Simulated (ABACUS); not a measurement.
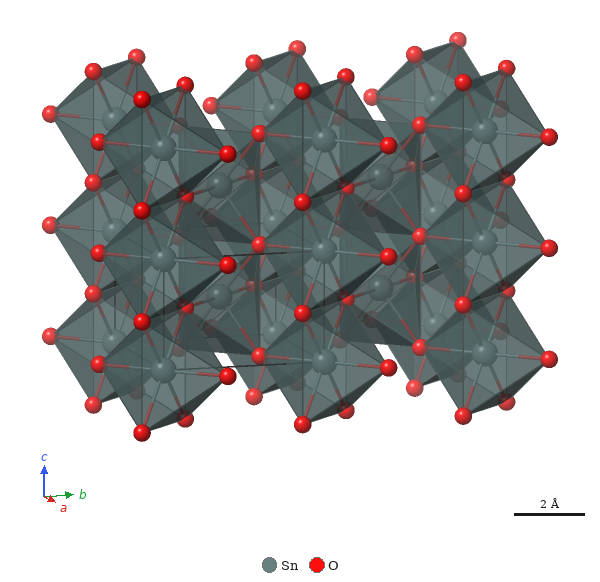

*The input geometry (polyhedral view of the cell of the calculation, repeated 1 × 2 × 2, seen slightly off an axis; polyhedra are completed across the faces of the cell).*

# Single-point calculation at one volume of an equation of state, with input and output: SnO2 (part 1 of 2)

SnO2 (P4₂/mnm, 6 atoms in the cell), computed with Kohn-Sham DFT of a periodic cell, PBE, PseudoDojo NC SR 0.4.1 PBE standard, no spin polarisation (ABACUS 3.10.1).

The structure derives from an entry of the Crystallography Open Database. It belongs to a series of runs on one base structure; here: volume scaled by 1.06.

## Input
```
INPUT_PARAMETERS
suffix              SnO2
calculation         scf
basis_type          pw
pseudo_dir          ./
symmetry            1
dft_functional      pbe
ecutwfc             84
pseudo_rcut         10
nspin               1
nbands              32
ks_solver           dav
smearing_method     fd
smearing_sigma      0.00367493
scf_thr             1e-08
scf_nmax            100
mixing_type         broyden
mixing_beta         0.7
cal_force           1
cal_stress          1
kpar                4
```

## File STRU
```
ATOMIC_SPECIES
Sn 118.7100 Sn.upf
O 15.9990 O.upf

LATTICE_CONSTANT
1.8897261246

LATTICE_VECTORS
4.8309255526 0.0000000000 0.0000000000
0.0000000000 4.8309255526 0.0000000000
0.0000000000 0.0000000000 3.2489962586

ATOMIC_POSITIONS
Direct

Sn
0.0
2
0.5000000000 0.5000000000 0.5000000000 1 1 1
0.0000000000 0.0000000000 0.0000000000 1 1 1

O
0.0
4
0.8071000000 0.1929000000 0.5000000000 1 1 1
0.6929000000 0.6929000000 0.0000000000 1 1 1
0.1929000000 0.8071000000 0.5000000000 1 1 1
0.3071000000 0.3071000000 0.0000000000 1 1 1
```

## File KPT
```
K_POINTS
0
Gamma
6 6 8 0 0 0
```

Hardware: 4 threads of Intel Xeon (Sapphire Rapids), 16 GiB of memory available, shared host.

Launch command:
```bash
OMP_NUM_THREADS=1 mpirun -np 4 abacus > log
```

## Output
```
ABACUS v3.10.1

               Atomic-orbital Based Ab-initio Computation at UStc

 ------------------------------------------------------------------------------------

 READING GENERAL INFORMATION
                           global_out_dir = OUT.SnO2/
                           global_in_card = INPUT
                               pseudo_dir = ./
                              orbital_dir =
                                    DSIZE = 4
                                    GSIZE = 1

 READING UNITCELL INFORMATION
                                    ntype = 2
                  lattice constant (Bohr) = 1.88973
              lattice constant (Angstrom) = 1

 READING ATOM TYPE 1
                               atom label = Sn
                      L=0, number of zeta = 1
                      L=1, number of zeta = 1
                      L=2, number of zeta = 1
             number of atom for this type = 2

 READING ATOM TYPE 2
                               atom label = O
                      L=0, number of zeta = 1
                      L=1, number of zeta = 1
                      L=2, number of zeta = 1
             number of atom for this type = 4

                        TOTAL ATOM NUMBER = 6
DIRECT COORDINATES
    atom                   x                   y                   z     mag                  vx                  vy                  vz
taud_Sn1            0.5000000000        0.5000000000        0.5000000000  0.0000        0.0000000000        0.0000000000        0.0000000000
taud_Sn2            0.0000000000        0.0000000000        0.0000000000  0.0000        0.0000000000        0.0000000000        0.0000000000
taud_O1            0.8071000000        0.1929000000        0.5000000000  0.0000        0.0000000000        0.0000000000        0.0000000000
taud_O2            0.6929000000        0.6929000000        0.0000000000  0.0000        0.0000000000        0.0000000000        0.0000000000
taud_O3            0.1929000000        0.8071000000        0.5000000000  0.0000        0.0000000000        0.0000000000        0.0000000000
taud_O4            0.3071000000        0.3071000000        0.0000000000  0.0000        0.0000000000        0.0000000000        0.0000000000

                          Volume (Bohr^3) = 511.689
                             Volume (A^3) = 75.8245

 Lattice vectors: (Cartesian coordinate: in unit of a_0)
             +4.83093                  +0                  +0
                   +0            +4.83093                  +0
                   +0                  +0              +3.249
 Reciprocal vectors: (Cartesian coordinate: in unit of 2 pi/a_0)
               +0.207                  -0                  +0
                   -0              +0.207                  -0
                   +0                  -0           +0.307787
 The esolver type has been set to : ksdft_pw

                PAO radial cut off (Bohr) = 10

 Read in pseudopotential file is Sn.upf
                     pseudopotential type = NC
          exchange-correlation functional = PBE
                 nonlocal core correction = 1
                        valence electrons = 14
                                     lmax = 2
                           number of zeta = 3
                     number of projectors = 6
                           L of projector = 0
                           L of projector = 0
                           L of projector = 1
                           L of projector = 1
                           L of projector = 2
                           L of projector = 2
                PAO radial cut off (Bohr) = 10

 Read in pseudopotential file is O.upf
                     pseudopotential type = NC
          exchange-correlation functional = PBE
                 nonlocal core correction = 1
                        valence electrons = 6
                                     lmax = 2
                           number of zeta = 2
                     number of projectors = 5
                           L of projector = 0
                           L of projector = 0
                           L of projector = 1
                           L of projector = 1
                           L of projector = 2
     initial pseudo atomic orbital number = 34

 SETUP THE ELECTRONS NUMBER
            electron number of element Sn = 14
      total electron number of element Sn = 28
             electron number of element O = 6
       total electron number of element O = 24
            AUTOSET number of electrons:  = 52
                           occupied bands = 26
                                   NBANDS = 32
                                   NLOCAL = 54

%%%%%%%%%%%%%%%%%%%%%%%%%%%%%%%%%%%%%%%%%%%%%%%%%%%%%%%%%%%%%%%%%%%%%%%%%%%%%%%%%%%%%%%%%%%%%%%%%%%%%%%%%%
 Warning: the number of valence electrons in pseudopotential > 4 for Sn: [Kr] 4d10 5s2 5p2
 Pseudopotentials with additional electrons can yield (more) accurate outcomes, but may be less efficient.
 If you're confident that your chosen pseudopotential is appropriate, you can safely ignore this warning.
%%%%%%%%%%%%%%%%%%%%%%%%%%%%%%%%%%%%%%%%%%%%%%%%%%%%%%%%%%%%%%%%%%%%%%%%%%%%%%%%%%%%%%%%%%%%%%%%%%%%%%%%%%

 SETUP THE PLANE WAVE BASIS
 energy cutoff for charge/potential (unit:Ry) = 336
            fft grid for charge/potential = [ 54, 54, 36 ]
                        fft grid division = [ 1, 1, 1 ]
        big fft grid for charge/potential = [ 54, 54, 36 ]
                                     nbxx = 104976
                                     nrxx = 104976

 SETUP PLANE WAVES FOR CHARGE/POTENTIAL
                    number of plane waves = 53195
                         number of sticks = 2233

 PARALLEL PW FOR CHARGE/POTENTIAL
     PROC   COLUMNS(POT)             PW
        1           2233          53195
 --------------- sum -------------------
        1           2233          53195
                            number of |g| = 3109
                                  max |g| = 30.3836
                                  min |g| = 0

----------- Double Check Mixing Parameters Begin ------------
mixing_type: broyden
mixing_beta: 0.7
mixing_gg0: 1
mixing_gg0_min: 0.1
mixing_ndim: 8
----------- Double Check Mixing Parameters End ------------

 LATTICE VECTORS: (CARTESIAN COORDINATE: IN UNIT OF A0)
             +4.83093                  +0                  +0
                   +0            +4.83093                  +0
                   +0                  +0              +3.249
                       right hand lattice = 1
                                   NORM_A = 4.83093
                                   NORM_B = 4.83093
                                   NORM_C = 3.249
                           ALPHA (DEGREE) = 90
                           BETA  (DEGREE) = 90
                           GAMMA (DEGREE) = 90

 The lattice vectors have been changed (STRU_SIMPLE.cif)

(for optimal symmetric configuration:)
                             BRAVAIS TYPE = 5
                     BRAVAIS LATTICE NAME = 05. Tetrogonal P (simple)
                                    ibrav = 5
                                    IBRAV = 5
                                  BRAVAIS = SIMPLE TETROGONAL CELL
                       LATTICE CONSTANT A = 4.83093
                                C/A RATIO = 0.672541
Original cell was already a primitive cell.
                        ROTATION MATRICES = 16
              PURE POINT GROUP OPERATIONS = 8
                   SPACE GROUP OPERATIONS = 16
                                       C2 = 3
                                       C3 = 0
                                       C4 = 0
                                       C6 = 0
                                       S1 = 3
                                       S3 = 0
                                       S4 = 0
                                       S6 = 0
                              POINT GROUP = D_2h
               POINT GROUP IN SPACE GROUP = D_4h

 SETUP K-POINTS
                                    nspin = 1
                   Input type of k points = Monkhorst-Pack(Gamma)
                                   nkstot = 288
                       right hand lattice = 1
(for reciprocal lattice: )
                             BRAVAIS TYPE = 5
                     BRAVAIS LATTICE NAME = 05. Tetrogonal P (simple)
                                    ibrav = 5
                       right hand lattice = 1
(for k-lattice: )
                             BRAVAIS TYPE = 5
                     BRAVAIS LATTICE NAME = 05. Tetrogonal P (simple)
                                    ibrav = 5
                       right hand lattice = 1
                        ROTATION MATRICES = 16
                               nkstot_ibz = 50
K-POINTS REDUCTION ACCORDING TO SYMMETRY
     IBZ    DIRECT_X    DIRECT_Y    DIRECT_Z  WEIGHT  ibz2bz
       1  0.00000000  0.00000000  0.00000000  0.0035       0
       2  0.16666667  0.00000000  0.00000000  0.0139       1
       3  0.33333333  0.00000000  0.00000000  0.0139       2
       4  0.50000000  0.00000000  0.00000000  0.0069       3
       5  0.16666667  0.16666667  0.00000000  0.0139       7
       6  0.33333333  0.16666667  0.00000000  0.0278       8
       7  0.50000000  0.16666667  0.00000000  0.0139       9
       8  0.33333333  0.33333333  0.00000000  0.0139      14
       9  0.50000000  0.33333333  0.00000000  0.0139      15
      10  0.50000000  0.50000000  0.00000000  0.0035      21
      11  0.00000000  0.00000000  0.12500000  0.0069      36
      12  0.16666667  0.00000000  0.12500000  0.0278      37
      13  0.33333333  0.00000000  0.12500000  0.0278      38
      14  0.50000000  0.00000000  0.12500000  0.0139      39
      15  0.16666667  0.16666667  0.12500000  0.0278      43
      16  0.33333333  0.16666667  0.12500000  0.0556      44
      17  0.50000000  0.16666667  0.12500000  0.0278      45
      18  0.33333333  0.33333333  0.12500000  0.0278      50
      19  0.50000000  0.33333333  0.12500000  0.0278      51
      20  0.50000000  0.50000000  0.12500000  0.0069      57
      21  0.00000000  0.00000000  0.25000000  0.0069      72
      22  0.16666667  0.00000000  0.25000000  0.0278      73
      23  0.33333333  0.00000000  0.25000000  0.0278      74
      24  0.50000000  0.00000000  0.25000000  0.0139      75
      25  0.16666667  0.16666667  0.25000000  0.0278      79
      26  0.33333333  0.16666667  0.25000000  0.0556      80
      27  0.50000000  0.16666667  0.25000000  0.0278      81
      28  0.33333333  0.33333333  0.25000000  0.0278      86
      29  0.50000000  0.33333333  0.25000000  0.0278      87
      30  0.50000000  0.50000000  0.25000000  0.0069      93
[... 20 further k points ...]

                               nkstot now = 50
[... K-POINTS DIRECT COORDINATES: 50 rows ...]

           k-point number in this process = 13
       minimum distributed K point number = 12
[... stars of the k points ...]

[... K-POINTS CARTESIAN COORDINATES: 13 rows ...]

[... K-POINTS DIRECT COORDINATES: 13 rows ...]

 SETUP PLANE WAVES FOR WAVE FUNCTIONS
     energy cutoff for wavefunc (unit:Ry) = 84
              fft grid for wave functions = [ 54, 54, 36 ]
                    number of plane waves = 7775
                         number of sticks = 613

 PARALLEL PW FOR WAVE FUNCTIONS
     PROC   COLUMNS(POT)             PW
        1            613           7775
 --------------- sum -------------------
        1            613           7775

 SETUP NONLOCAL PSEUDOPOTENTIALS IN PLANE WAVE BASIS
 Sn non-local projectors:
 projector 1 L=0
 projector 2 L=0
 projector 3 L=1
 projector 4 L=1
 projector 5 L=2
 projector 6 L=2
 O non-local projectors:
 projector 1 L=0
 projector 2 L=0
 projector 3 L=1
 projector 4 L=1
 projector 5 L=2
      TOTAL NUMBER OF NONLOCAL PROJECTORS = 88

 Init Non-Local PseudoPotential table :
 Init Non-Local-Pseudopotential done.

                                     npwx = 6658

 Make real space PAO into reciprocal space.
       max mesh points in Pseudopotential = 1001
     dq(describe PAO in reciprocal space) = 0.01
                                    max q = 1104

 number of pseudo atomic orbitals for Sn is 3
WARNING: norm of atomic wavefunction # 2 of atomic type Sn is 0.999999, renormalized
WARNING: norm of atomic wavefunction # 3 of atomic type Sn is 0.999616, renormalized

 number of pseudo atomic orbitals for O is 2

 -------------------------------------------
 SELF-CONSISTENT
 -------------------------------------------
                                 init_chg = atomic

 PW ALGORITHM --------------- ION=   1  ELEC=   1--------------------------------

 Density error is 1.56185134078
                          Error Threshold = 0.01
----------------------------------------------------------
     Energy           Rydberg                 eV
----------------------------------------------------------
 E_KohnSham     -446.9602225315      -6081.2058057767
 E_Harris       -442.9737885103      -6026.9675883868
 E_Fermi        0.5710804106         7.7699476008
----------------------------------------------------------

 PW ALGORITHM --------------- ION=   1  ELEC=   2--------------------------------

 Density error is 0.958402944747
                          Error Threshold = 0.00300356027074
----------------------------------------------------------
     Energy           Rydberg                 eV
----------------------------------------------------------
 E_KohnSham     -447.3995382038      -6087.1830021403
 E_Harris       -452.8500012784      -6161.3403566934
 E_Fermi        0.7920729500         10.7767053510
----------------------------------------------------------

 PW ALGORITHM --------------- ION=   1  ELEC=   3--------------------------------

 Density error is 0.0074815756798
                          Error Threshold = 0.00184308258605
----------------------------------------------------------
     Energy           Rydberg                 eV
----------------------------------------------------------
 E_KohnSham     -447.5891799928      -6089.7632110499
 E_Harris       -447.5151313414      -6088.7557274610
 E_Fermi        0.6722397140         9.1462905316
```
